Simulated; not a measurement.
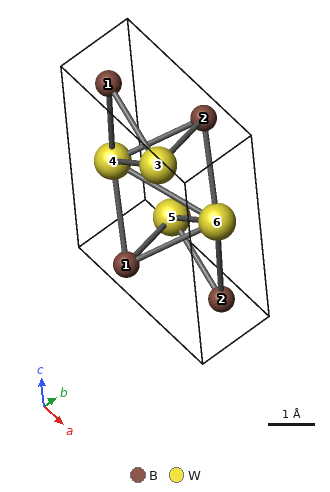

*The structure (ball-and-stick view of the cell of the calculation, seen slightly off an axis; atoms are numbered from 1 in the order of the input). An atom can appear more than once, as a periodic image.*

**Phonon calculation, with input and output: W2B (part 1 of 2)**

System: W2B (I4/mcm, 6 atoms in the cell).
Method: DFT PBEsol, scalar-relativistic, plane waves, PAW, no spin polarisation.

The structure derives from an entry of the Crystallography Open Database. It belongs to a series of runs on one base structure; here: phonons by finite displacements. Figures and captions count atoms from 1; the log counts them from 0 in places.

The program's output:
```
Warning: phonons: the dynamical matrix that this run interpolates holds no multipole term above the dipole-dipole one, and a site of this crystal is no centre of inversion, so its interpolated transverse optical and acoustic branches and sound speeds can stay off near Gamma, and the density of states and the thermodynamics with them. What a run solves at a wave vector of phonons.qpoints, Gamma apart, where the deck admits one, is free of this, and under fd what a larger phonons.supercell samples
Engine: dft, aarch64-unknown-linux-gnu
Pseudopotentials: kind: paw
Pseudopotential: B, paw, valence charge 3, recommended cutoff 420 eV (normal), B.paw
Pseudopotential: W, paw, valence charge 14, recommended cutoff 420 eV (normal), W.paw
Functional definition: PBEsol
  exchange = pbesol_x
  correlation = pbesol_c
Crystal: 48 atoms, lattice volume = 582.670 Å³
Basis set: ecut = 420 eV, 11375 PW (Γ), exchange–correlation on 128×128×128 points (8 copies of the dense FFT grid, shifted against one another)
Bands: 297, of which v1, the nominal top of the filled ones, is band 248 counted from 1 (247 counted from 0)
Symmetry: 128 space group operations
k-points: 18 of 125
Non-local potential: B, projectors of the file, l = 0: 2, l = 1: 2, l = 2: 1
Non-local potential: W, projectors of the file, l = 0: 3, l = 1: 2, l = 2: 2, l = 3: 1
PAW form: soft (Blöchl's): semilocal exchange-correlation on the pseudo side does not see the compensation charge
PAW frozen core: B, regenerated for the run's functional, and the local potential with it (the file was generated under x = pbe(κ = 0.804, μ = 0.2195149727645171), c = pbe(β = 0.06672455060314922))
PAW frozen core: W, regenerated for the run's functional, and the local potential with it (the file was generated under x = pbe(κ = 0.804, μ = 0.2195149727645171), c = pbe(β = 0.06672455060314922))
PAW one-centre angular grid: B, 110 points (default); XC on 64 Gauss nodes
PAW one-centre angular grid: W, 590 points (default); XC on 64 Gauss nodes
Initial density: handed on by an earlier stage of this run
Initial wavefunctions: those handed on with the density
Functional: x = pbesol(κ = 0.804, μ = 0.12345679012345678), c = pbesol(β = 0.046)
SCF iter   1: F=—  HF=-330667.394146 eV  |F-HF|=—  |Δ(HF+E_count)|=         —  Δρ=3.03e-8  dr2=4.98e-12  ethr=1.00e-12  ⟨swp⟩=3.0  Hψ=13494  notcnv=0
preconditioner: auto → Kerker (q_TF=auto, 2.656 Å⁻¹)  [metal: Δε(μ)=0.001 eV  Ē_g=6.216 eV  σ=0.150 eV  W_gap=0.00  n_scr=184 (ndim 8)  ℏωp=23.8 eV  f_vac=0.000  D(μ)=27.57/eV (n_scr^D=272)]
SCF iter   2: F=-330667.394146 eV  HF=-330667.394146 eV  |F-HF|=1.75e-10  |Δ(HF+E_count)|=  1.16e-10  Δρ=1.89e-8  dr2=1.98e-12  ethr=1.00e-12  ⟨swp⟩=2.0  Hψ=9911  notcnv=0
SCF 1 converged in 2 iterations: F = -330667.394146 eV  dr2 = 1.98e-12
  greatest PAW one-centre occupation: 1.000 electrons in one spin orbital (limit 2), on the W atom at site 47 (counted from 0), in its partial waves of l = 0
Crystal: 6 atoms, lattice volume = 72.834 Å³
Basis set: ecut = 420 eV, 1423 PW (Γ), exchange–correlation on 64×64×64 points (8 copies of the dense FFT grid, shifted against one another)
Bands: 38, of which v1, the nominal top of the filled ones, is band 31 counted from 1 (30 counted from 0)
Symmetry: 16 space group operations
k-points: 102 of 1000
Initial density: read from a saved state, or passed on in memory by an earlier SCF of this step, an earlier step, the calling program or the single point that the run made first
Initial wavefunctions: pseudopotential atomic-orbital guess
iter 1 solved again at ethr=5.09e-9 eV; its pass at ethr=3.10e-3 eV (dr2=3.15e-6 eV) is discarded
SCF iter   1: F=—  HF=-41333.424259 eV  |F-HF|=—  |Δ(HF+E_count)|=         —  Δρ=1.72e-7  dr2=1.77e-11  ethr=5.09e-9  ⟨swp⟩=4.2  Hψ=27592  notcnv=0
eigensolver tolerance schedule: the retry pair's looser diagonalisation over-reported the residual by 177814.70 of it (diagonalisation noise at 0.41 of the residual, at the tolerance the schedule requests for it); recorded, not acted on — ethr = c·dr2/N_el stays at c = 1.0e-1
preconditioner: auto → Kerker (q_TF=auto, 2.656 Å⁻¹)  [metal: Δε(μ)=0.001 eV  Ē_g=6.462 eV  σ=0.150 eV  W_gap=0.00  n_scr=18 (ndim 8)  ℏωp=23.8 eV  f_vac=0.000  D(μ)=3.45/eV (n_scr^D=34)]
iter 2 did not close the SCF: its close was put off for the readings that it lacked (scf_convergence_deferred on its scf_iter line)
SCF iter   2: F=-41333.424268 eV  HF=-41333.424268 eV  |F-HF|=2.18e-11  |Δ(HF+E_count)|=   9.00e-6  Δρ=7.85e-8  dr2=4.10e-12  ethr=1.00e-12  ⟨swp⟩=3.1  Hψ=8264  notcnv=0
iter 3 did not close the SCF: its close was put off for the readings that it lacked (scf_convergence_deferred on its scf_iter line)
SCF iter   3: F=-41333.424268 eV  HF=-41333.424268 eV  |F-HF|=7.28e-12  |Δ(HF+E_count)|=    0.00e0  Δρ=5.48e-8  dr2=2.02e-12  ethr=1.00e-12  ⟨swp⟩=1.0  Hψ=3876  notcnv=0
iter 4 did not close the SCF: its close was put off for the readings that it lacked (scf_convergence_deferred on its scf_iter line)
SCF iter   4: F=-41333.424268 eV  HF=-41333.424268 eV  |F-HF|=1.46e-11  |Δ(HF+E_count)|=  7.28e-12  Δρ=1.32e-8  dr2=1.18e-13  ethr=1.00e-12  ⟨swp⟩=1.0  Hψ=3876  notcnv=0
iter 5 did not close the SCF: its close was put off for the readings that it lacked (scf_convergence_deferred on its scf_iter line)
SCF iter   5: F=-41333.424268 eV  HF=-41333.424268 eV  |F-HF|=7.28e-12  |Δ(HF+E_count)|=  1.46e-11  Δρ=3.44e-9  dr2=1.03e-14  ethr=1.00e-12  ⟨swp⟩=1.0  Hψ=3876  notcnv=0
SCF iter   6: F=-41333.424268 eV  HF=-41333.424268 eV  |F-HF|=1.46e-11  |Δ(HF+E_count)|=  1.46e-11  Δρ=8.51e-10  dr2=4.77e-16  ethr=1.00e-12  ⟨swp⟩=1.3  Hψ=8521  notcnv=0
SCF 2 converged in 6 iterations: F = -41333.424268 eV  dr2 = 4.77e-16
  greatest PAW one-centre occupation: 1.000 electrons in one spin orbital (limit 2), on the W atom at site 5 (counted from 0), in its partial waves of l = 0
phonons: the bands overlap, so this run is a metal and interpolates without the dipole-dipole term. If the crystal is really an insulator or semiconductor, its LO-TO splitting is missing
Symmetry: 2 space group operations
k-points: 39 of 125 (time reversal used)
Initial wavefunctions: pseudopotential atomic-orbital guess (no wavefunctions were taken with the density)
iter 1 solved again at ethr=3.45e-8 eV; its pass at ethr=3.10e-3 eV (dr2=1.71e-4 eV) is discarded
SCF iter   1: F=—  HF=-330667.393009 eV  |F-HF|=—  |Δ(HF+E_count)|=         —  Δρ=6.21e-5  dr2=5.68e-5  ethr=3.45e-8  ⟨swp⟩=4.2  Hψ=80875  notcnv=0
SCF iter   2: F=—  HF=-330667.393077 eV  |F-HF|=—  |Δ(HF+E_count)|=   6.80e-5  Δρ=3.75e-5  dr2=2.16e-5  ethr=1.15e-8  ⟨swp⟩=1.0  Hψ=11583  notcnv=0
SCF iter   3: F=—  HF=-330667.394107 eV  |F-HF|=—  |Δ(HF+E_count)|=   1.03e-3  Δρ=4.28e-6  dr2=1.94e-7  ethr=4.36e-9  ⟨swp⟩=2.0  Hψ=16257  notcnv=0
SCF iter   4: F=—  HF=-330667.394107 eV  |F-HF|=—  |Δ(HF+E_count)|=   4.84e-8  Δρ=1.01e-6  dr2=5.70e-9  ethr=3.90e-11  ⟨swp⟩=2.0  Hψ=16349  notcnv=0
SCF iter   5: F=—  HF=-330667.394107 eV  |F-HF|=—  |Δ(HF+E_count)|=   1.63e-9  Δρ=1.42e-7  dr2=4.17e-10  ethr=1.15e-12  ⟨swp⟩=2.0  Hψ=16473  notcnv=0
SCF iter   6: F=—  HF=-330667.394107 eV  |F-HF|=—  |Δ(HF+E_count)|=  5.82e-11  Δρ=2.49e-8  dr2=1.17e-11  ethr=1.00e-12  ⟨swp⟩=1.0  Hψ=11583  notcnv=0
SCF iter   7: F=-330667.394107 eV  HF=-330667.394107 eV  |F-HF|=5.82e-11  |Δ(HF+E_count)|=  1.16e-10  Δρ=6.28e-9  dr2=6.75e-13  ethr=1.00e-12  ⟨swp⟩=5.0  Hψ=41228  notcnv=0
SCF 3 converged in 7 iterations: F = -330667.394107 eV  dr2 = 6.75e-13
Symmetry: 4 space group operations
k-points: 21 of 125 (time reversal used)
iter 1 solved again at ethr=3.25e-8 eV; its pass at ethr=3.10e-3 eV (dr2=1.61e-4 eV) is discarded
SCF iter   1: F=—  HF=-330667.393034 eV  |F-HF|=—  |Δ(HF+E_count)|=         —  Δρ=6.14e-5  dr2=4.96e-5  ethr=3.25e-8  ⟨swp⟩=4.1  Hψ=43466  notcnv=0
SCF iter   2: F=—  HF=-330667.393106 eV  |F-HF|=—  |Δ(HF+E_count)|=   7.21e-5  Δρ=3.61e-5  dr2=1.78e-5  ethr=1.00e-8  ⟨swp⟩=1.1  Hψ=6283  notcnv=0
SCF iter   3: F=—  HF=-330667.394127 eV  |F-HF|=—  |Δ(HF+E_count)|=   1.02e-3  Δρ=4.07e-6  dr2=1.93e-7  ethr=3.59e-9  ⟨swp⟩=2.0  Hψ=8758  notcnv=0
SCF iter   4: F=—  HF=-330667.394127 eV  |F-HF|=—  |Δ(HF+E_count)|=   4.95e-8  Δρ=1.03e-6  dr2=5.69e-9  ethr=3.90e-11  ⟨swp⟩=2.0  Hψ=8815  notcnv=0
SCF iter   5: F=—  HF=-330667.394127 eV  |F-HF|=—  |Δ(HF+E_count)|=   1.46e-9  Δρ=1.28e-7  dr2=3.70e-10  ethr=1.15e-12  ⟨swp⟩=2.0  Hψ=8864  notcnv=0
SCF iter   6: F=—  HF=-330667.394127 eV  |F-HF|=—  |Δ(HF+E_count)|=  1.75e-10  Δρ=2.19e-8  dr2=8.07e-12  ethr=1.00e-12  ⟨swp⟩=1.0  Hψ=6237  notcnv=0
SCF iter   7: F=-330667.394127 eV  HF=-330667.394127 eV  |F-HF|=0.00e0  |Δ(HF+E_count)|=    0.00e0  Δρ=5.32e-9  dr2=5.57e-13  ethr=1.00e-12  ⟨swp⟩=5.0  Hψ=22100  notcnv=0
SCF 4 converged in 7 iterations: F = -330667.394127 eV  dr2 = 5.57e-13
  greatest PAW one-centre occupation: 1.000 electrons in one spin orbital (limit 2), on the W atom at site 32 (counted from 0), in its partial waves of l = 0
iter 1 solved again at ethr=3.47e-8 eV; its pass at ethr=3.10e-3 eV (dr2=1.72e-4 eV) is discarded
SCF iter   1: F=—  HF=-330667.393154 eV  |F-HF|=—  |Δ(HF+E_count)|=         —  Δρ=7.48e-5  dr2=6.07e-5  ethr=3.47e-8  ⟨swp⟩=4.2  Hψ=80643  notcnv=0
SCF iter   2: F=—  HF=-330667.393214 eV  |F-HF|=—  |Δ(HF+E_count)|=   5.98e-5  Δρ=4.31e-5  dr2=2.22e-5  ethr=1.22e-8  ⟨swp⟩=1.0  Hψ=11583  notcnv=0
SCF iter   3: F=—  HF=-330667.394246 eV  |F-HF|=—  |Δ(HF+E_count)|=   1.03e-3  Δρ=5.00e-6  dr2=3.58e-7  ethr=4.47e-9  ⟨swp⟩=2.0  Hψ=15887  notcnv=0
SCF iter   4: F=—  HF=-330667.394246 eV  |F-HF|=—  |Δ(HF+E_count)|=   9.00e-8  Δρ=1.18e-6  dr2=6.18e-9  ethr=7.21e-11  ⟨swp⟩=2.0  Hψ=16261  notcnv=0
SCF iter   5: F=—  HF=-330667.394246 eV  |F-HF|=—  |Δ(HF+E_count)|=   1.22e-9  Δρ=1.70e-7  dr2=4.99e-10  ethr=1.25e-12  ⟨swp⟩=2.0  Hψ=16532  notcnv=0
SCF iter   6: F=—  HF=-330667.394246 eV  |F-HF|=—  |Δ(HF+E_count)|=  1.75e-10  Δρ=3.21e-8  dr2=1.62e-11  ethr=1.00e-12  ⟨swp⟩=1.0  Hψ=11583  notcnv=0
SCF iter   7: F=-330667.394246 eV  HF=-330667.394246 eV  |F-HF|=0.00e0  |Δ(HF+E_count)|=  5.82e-11  Δρ=7.51e-9  dr2=9.88e-13  ethr=1.00e-12  ⟨swp⟩=5.0  Hψ=44619  notcnv=0
SCF 5 converged in 7 iterations: F = -330667.394246 eV  dr2 = 9.88e-13
  greatest PAW one-centre occupation: 1.000 electrons in one spin orbital (limit 2), on the W atom at site 41 (counted from 0), in its partial waves of l = 0
iter 1 solved again at ethr=2.29e-8 eV; its pass at ethr=3.10e-3 eV (dr2=1.13e-4 eV) is discarded
SCF iter   1: F=—  HF=-330667.392826 eV  |F-HF|=—  |Δ(HF+E_count)|=         —  Δρ=7.71e-7  dr2=1.79e-9  ethr=2.29e-8  ⟨swp⟩=4.3  Hψ=81109  notcnv=0
eigensolver tolerance schedule: the retry pair's looser diagonalisation over-reported the residual by 63216.46 of it (diagonalisation noise at 0.87 of the residual, at the tolerance the schedule requests for it); recorded, not acted on — ethr = c·dr2/N_el stays at c = 1.0e-1
preconditioner: auto → Kerker (q_TF=auto, 2.656 Å⁻¹)  [metal: Δε(μ)=0.002 eV  Ē_g=6.216 eV  σ=0.150 eV  W_gap=0.01  n_scr=184 (ndim 8)  ℏωp=23.8 eV  f_vac=0.000  D(μ)=27.57/eV (n_scr^D=272)]
SCF iter   2: F=—  HF=-330667.393934 eV  |F-HF|=—  |Δ(HF+E_count)|=   1.11e-3  Δρ=4.13e-7  dr2=4.89e-10  ethr=1.00e-12  ⟨swp⟩=4.0  Hψ=28638  notcnv=0
SCF iter   3: F=—  HF=-330667.393934 eV  |F-HF|=—  |Δ(HF+E_count)|=  1.16e-10  Δρ=1.79e-7  dr2=1.05e-10  ethr=1.00e-12  ⟨swp⟩=1.0  Hψ=11583  notcnv=0
iter 4 did not close the SCF: its close was put off for the readings that it lacked (scf_convergence_deferred on its scf_iter line)
SCF iter   4: F=-330667.393934 eV  HF=-330667.393934 eV  |F-HF|=0.00e0  |Δ(HF+E_count)|=    0.00e0  Δρ=1.70e-8  dr2=2.39e-12  ethr=1.00e-12  ⟨swp⟩=1.0  Hψ=11583  notcnv=0
iter 5 did not close the SCF: its close was put off for the readings that it lacked (scf_convergence_deferred on its scf_iter line)
SCF iter   5: F=-330667.393934 eV  HF=-330667.393934 eV  |F-HF|=0.00e0  |Δ(HF+E_count)|=  1.16e-10  Δρ=4.10e-9  dr2=1.27e-13  ethr=1.00e-12  ⟨swp⟩=1.0  Hψ=11583  notcnv=0
iter 6 did not close the SCF: its close was put off for the readings that it lacked (scf_convergence_deferred on its scf_iter line)
SCF iter   6: F=-330667.393934 eV  HF=-330667.393934 eV  |F-HF|=0.00e0  |Δ(HF+E_count)|=    0.00e0  Δρ=1.34e-9  dr2=1.69e-14  ethr=1.00e-12  ⟨swp⟩=1.0  Hψ=11583  notcnv=0
iter 7 did not close the SCF: its close was put off for the readings that it lacked (scf_convergence_deferred on its scf_iter line)
SCF iter   7: F=-330667.393934 eV  HF=-330667.393934 eV  |F-HF|=0.00e0  |Δ(HF+E_count)|=  1.16e-10  Δρ=5.82e-10  dr2=2.69e-15  ethr=1.00e-12  ⟨swp⟩=1.0  Hψ=11583  notcnv=0
SCF iter   8: F=-330667.393934 eV  HF=-330667.393934 eV  |F-HF|=1.16e-10  |Δ(HF+E_count)|=  5.82e-11  Δρ=2.56e-10  dr2=5.36e-16  ethr=1.00e-12  ⟨swp⟩=2.0  Hψ=27773  notcnv=0
SCF 6 converged in 8 iterations: F = -330667.393934 eV  dr2 = 5.36e-16
  greatest PAW one-centre occupation: 1.000 electrons in one spin orbital (limit 2), on the W atom at site 29 (counted from 0), in its partial waves of l = 0
iter 1 solved again at ethr=3.45e-8 eV; its pass at ethr=3.10e-3 eV (dr2=1.71e-4 eV) is discarded
SCF iter   1: F=—  HF=-330667.392984 eV  |F-HF|=—  |Δ(HF+E_count)|=         —  Δρ=7.34e-5  dr2=5.58e-5  ethr=3.45e-8  ⟨swp⟩=4.2  Hψ=80715  notcnv=0
SCF iter   2: F=—  HF=-330667.393047 eV  |F-HF|=—  |Δ(HF+E_count)|=   6.29e-5  Δρ=4.26e-5  dr2=2.08e-5  ethr=1.13e-8  ⟨swp⟩=1.0  Hψ=11583  notcnv=0
SCF iter   3: F=—  HF=-330667.394086 eV  |F-HF|=—  |Δ(HF+E_count)|=   1.04e-3  Δρ=4.78e-6  dr2=2.97e-7  ethr=4.20e-9  ⟨swp⟩=2.0  Hψ=15266  notcnv=0
SCF iter   4: F=—  HF=-330667.394086 eV  |F-HF|=—  |Δ(HF+E_count)|=   9.09e-8  Δρ=1.11e-6  dr2=5.41e-9  ethr=5.99e-11  ⟨swp⟩=2.0  Hψ=16269  notcnv=0
SCF iter   5: F=—  HF=-330667.394086 eV  |F-HF|=—  |Δ(HF+E_count)|=   1.28e-9  Δρ=1.62e-7  dr2=3.98e-10  ethr=1.09e-12  ⟨swp⟩=2.0  Hψ=16513  notcnv=0
SCF iter   6: F=—  HF=-330667.394086 eV  |F-HF|=—  |Δ(HF+E_count)|=  5.82e-11  Δρ=3.00e-8  dr2=9.42e-12  ethr=1.00e-12  ⟨swp⟩=1.0  Hψ=11583  notcnv=0
SCF iter   7: F=-330667.394086 eV  HF=-330667.394086 eV  |F-HF|=5.82e-11  |Δ(HF+E_count)|=  5.82e-11  Δρ=6.76e-9  dr2=8.09e-13  ethr=1.00e-12  ⟨swp⟩=5.0  Hψ=44559  notcnv=0
SCF 7 converged in 7 iterations: F = -330667.394086 eV  dr2 = 8.09e-13
SCF converged after 2 iterations
Free energy (F): -330667.394146 eV
Harris-Foulkes:  -330667.394146 eV  (|F-HF|=1.75e-10)
Internal energy: -330667.083958 eV  (E = F + TS)
E sigma→0 (E₀):  -330667.239052 eV
Entropy (-TS):   -0.310187 eV (-6.462 meV/atom)
Fermi energy:    21.842776 eV
--- Per-component energies (eV) ---
  E_band       = -2301.975330
  E_kinetic    = 15247.372521
  E_local      = -20107.482146  (includes V_loc(G=0)·N_el)
  E_nonlocal   = 265.912221
  E_hartree    = 7348.880743
  E_xc         = -9031.370946
  E_vxc        = -8287.878499  (∫ρ·V_xc dr)
  E_paw        = -271164.215480  (= ΣΔE_a)
  E_vpaw       = -4117.659004  (= ΣTr[D̂ρ^β])
  E_aug_tail   = -0.001891  (compensation charges beyond the density's cutoff)
  E_ewald      = -53233.511706
  E_core_change = 7.332725  (= ΣΔE_core)
  E_smearing   = -0.310187  (= −TS)
  E_closure    = 0.000000  (closes the sum)
  Σ components = -330667.394146   (vs F -330667.394146, Δ=0.00e0)
--- Forces (eV/Å), atoms counted from 1 ---
  atom   1  B      0.00000000     0.00000000    -0.00000000
  atom   2  B     -0.00000000     0.00000000    -0.00000000
  atom   3  W     -0.06232739    -0.06232739    -0.00000000
  atom   4  W      0.06232739    -0.06232739     0.00000000
  atom   5  W      0.06232739     0.06232739    -0.00000000
  atom   6  W     -0.06232739     0.06232739    -0.00000000
  atom   7  B     -0.00000000    -0.00000000     0.00000000
  atom   8  B      0.00000000     0.00000000     0.00000000
  atom   9  W     -0.06232739    -0.06232739    -0.00000000
  atom  10  W      0.06232739    -0.06232739     0.00000000
  atom  11  W      0.06232739     0.06232739    -0.00000000
  atom  12  W     -0.06232739     0.06232739    -0.00000000
  atom  13  B     -0.00000000    -0.00000000    -0.00000000
  atom  14  B     -0.00000000     0.00000000     0.00000000
  atom  15  W     -0.06232739    -0.06232739    -0.00000000
  atom  16  W      0.06232739    -0.06232739     0.00000000
  atom  17  W      0.06232739     0.06232739    -0.00000000
  atom  18  W     -0.06232739     0.06232739    -0.00000000
  atom  19  B     -0.00000000    -0.00000000    -0.00000000
  atom  20  B      0.00000000     0.00000000    -0.00000000
  atom  21  W     -0.06232739    -0.06232739     0.00000000
  atom  22  W      0.06232739    -0.06232739     0.00000000
  atom  23  W      0.06232739     0.06232739    -0.00000000
  atom  24  W     -0.06232739     0.06232739    -0.00000000
  atom  25  B      0.00000000    -0.00000000    -0.00000000
  atom  26  B      0.00000000     0.00000000    -0.00000000
  atom  27  W     -0.06232739    -0.06232739     0.00000000
  atom  28  W      0.06232739    -0.06232739     0.00000000
  atom  29  W      0.06232739     0.06232739     0.00000000
  atom  30  W     -0.06232739     0.06232739    -0.00000000
  atom  31  B      0.00000000    -0.00000000     0.00000000
  atom  32  B      0.00000000     0.00000000    -0.00000000
  atom  33  W     -0.06232739    -0.06232739     0.00000000
  atom  34  W      0.06232739    -0.06232739     0.00000000
  atom  35  W      0.06232739     0.06232739     0.00000000
  atom  36  W     -0.06232739     0.06232739    -0.00000000
  atom  37  B      0.00000000    -0.00000000     0.00000000
  atom  38  B     -0.00000000     0.00000000    -0.00000000
  atom  39  W     -0.06232739    -0.06232739     0.00000000
  atom  40  W      0.06232739    -0.06232739    -0.00000000
  atom  41  W      0.06232739     0.06232739     0.00000000
  atom  42  W     -0.06232739     0.06232739    -0.00000000
  atom  43  B      0.00000000    -0.00000000     0.00000000
  atom  44  B     -0.00000000    -0.00000000     0.00000000
  atom  45  W     -0.06232739    -0.06232739     0.00000000
  atom  46  W      0.06232739    -0.06232739     0.00000000
  atom  47  W      0.06232739     0.06232739     0.00000000
  atom  48  W     -0.06232739     0.06232739    -0.00000000
  max |Σ_I F_I| component: 1.73e-16 eV/Å
--- Band table (eV; the first three rows and the last of 18) ---
```

The PBEsol phonon run behind this took 22 min on 4 threads of Arm Neoverse V2, with a peak memory of 5.9 GiB. Command: `dft run input.yaml --threads 4 --pin off --max-ram 7168MiB --backend cpu --events-out ev --progress --plain --runs-dir out`. The host was shared, so the time is rough. The program was a development build.
